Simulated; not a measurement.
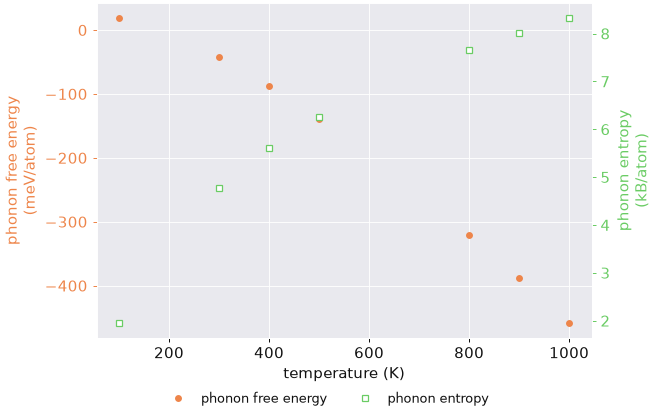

Plotted: phonon free energy and phonon entropy against temperature for InAs, space group F-43m (No. 216).

Cell as given: a = 4.304 Å, b = 4.304 Å, c = 4.304 Å, α = 60.00°, β = 60.00°, γ = 60.00°; 2 atoms.

Computed with an electronic-structure code: plane-wave density functional theory, PAW datasets, Gaussian smearing 0.15 eV: harmonic lattice thermodynamics at fixed volume from displacements in the supercell given; kB is Boltzmann's constant. Level: PBEsol, no spin polarisation.

```
            setting      value
            PAW set     soft_2
        wave cutoff     420 eV
k mesh of unit cell   10×10×10
          supercell  (2, 2, 2)
```

The points at temperature 200 K, 600 K and 700 K are left out of the plot. What values does the calculation give there?

| temperature (K) | phonon free energy (meV/atom) | phonon entropy (kB/atom) |
| --- | --- | --- |
| 200 | −6 | 3.647 |
| 600 | −195 | 6.806 |
| 700 | −256 | 7.263 |

Caveats: a metal or a gap under 0.1 eV, low and unstable modes depend on mesh and smearing.

The PBEsol phonon run behind this needed 4.1 min of wall time on 4 threads of Intel Xeon at 2.5 GHz (Skylake/Cascade Lake), with a peak memory of 2.4 GiB. The host was shared, so the time is rough. The program was a development build.
